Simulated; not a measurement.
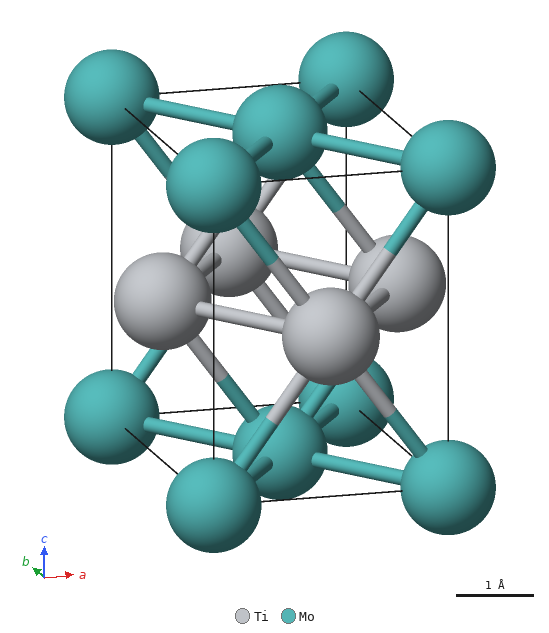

The structure above is drawn in ball-and-stick style and viewed slightly off an axis. Thin lines show the conventional unit cell, with boundary atoms drawn in all their periodic places. Cell: a = 3.18 Å, b = 4.67 Å, c = 4.30 Å, α = 90.00°, β = 90.00°, γ = 90.00°.

The cell started as a structure listed in the Materials Project. Earlier steps of the study may have refined or changed the cell and positions. It was the input of a calculation with the program.

Q: What is this?

A: Its composition is TiMo. The symmetry is that of Cmmm (No. 65), on a base-centred orthorhombic lattice. It has 4 atoms to the cell (2 Ti, 2 Mo). The neighbours of Ti are four Mo and four Ti in a cubic arrangement (about 2.7 Å to Mo, 2.8 Å to Ti). Mo is linked to four Ti and four Mo in a cubic arrangement (about 2.7 Å to Ti, 2.8 Å to Mo). Some metal-metal contacts may not be counted. The bonds build a three-dimensional framework.

The calculation: DFT r2SCAN, scalar-relativistic, plane waves, PAW, with a basis cut at 500 eV, k-points about 0.12 Å⁻¹ apart, Gaussian smearing of 0.1 eV, no spin polarisation.

Q: Is it conducting or gapped at this level?

A: No gap: in this calculation bands cross the Fermi level.

Q: State the Bader charges by element.

A: Ti +0.94 e; Mo -0.94 e.

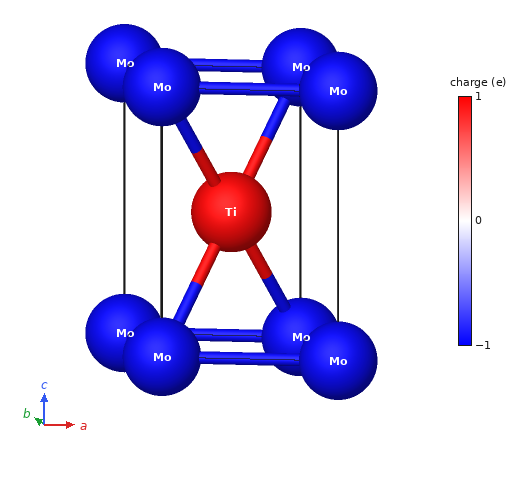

The atoms coloured by those charges. The run's cell of 2 atoms is drawn, so axes and origin can differ from the first picture.

Q: Is this the optimised geometry for these settings?

A: No. All forces vanish to within 0.01 eV/Å. The pressure is -1.7 GPa, so the cell would contract.

Run time: the r2SCAN single point behind this (2 atoms in its input) took 1.8 min (wall time) on one thread of Intel Xeon at 2.7 GHz, with a peak memory of 1.1 GiB. The command was `dft run input.yaml --threads 1 --pin off --max-ram 2560MiB --backend cpu --events-out ev --progress --plain --runs-dir out`. The host was shared, and the program was a development build.
